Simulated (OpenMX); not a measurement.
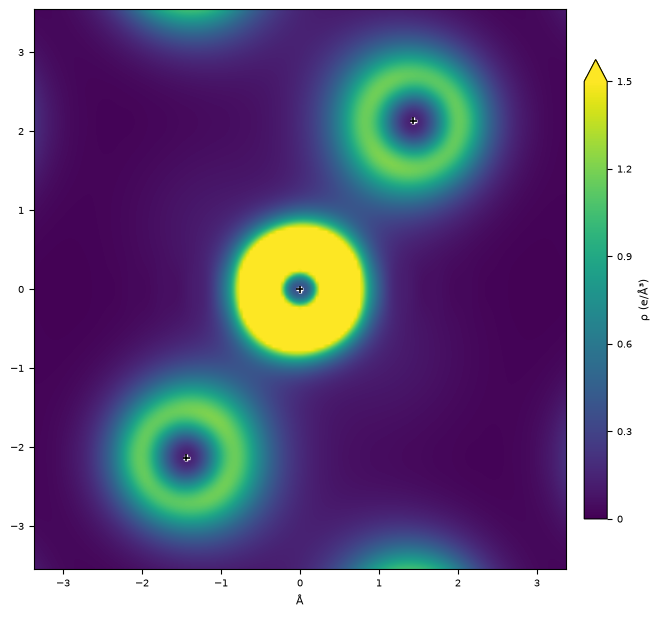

The valence charge density (pseudo) on a plane through atoms (crosses mark nuclei in the plane).

Level of theory: Kohn-Sham DFT of a periodic cell, PBE, OpenMX 2013 PBE set in OpenMX 3.8.5.

Candidates:
A. ZrS$_{2}$, a = 3.69 Å, b = 3.69 Å, c = 6.04 Å, α = 90.00°, β = 90.00°, γ = 120.00°. Space group P-3m1; a cell that goes back to a database of computed crystals (as listed there, or changed since), not necessarily the ambient phase; not relaxed (largest force 0.5 eV/Å); computed pressure about 3 GPa in this cell.
B. CdTe, a = 3.03 Å, b = 3.03 Å, c = 31.57 Å, α = 90.00°, β = 90.00°, γ = 90.00°. 
C. HfN, a = 3.13 Å, b = 3.13 Å, c = 4.51 Å, α = 90.00°, β = 90.00°, γ = 90.00°. Space group I4/mmm; computed pressure about 19 GPa in this cell.

Question: Which candidate gave the map?

Answer: Candidate A: ZrS$_{2}$ on the (110) plane of the conventional cell, which holds Zr and S. Zr–S (2.57 Å): ρ at the midpoint is about 0.4 e/Å³.

Cost: 3 timed runs behind this (PBE band structure; inputs of 2 to 3 atoms) needed 56 s to 3.2 min of wall time each, on one thread of Arm Neoverse V2 or Intel Xeon 6975P-C (Granite Rapids). Launch command of the longest: `openmx CdTe.dat -nt 1 > CdTe.std`. The hosts were shared with other jobs, which can slow a run.
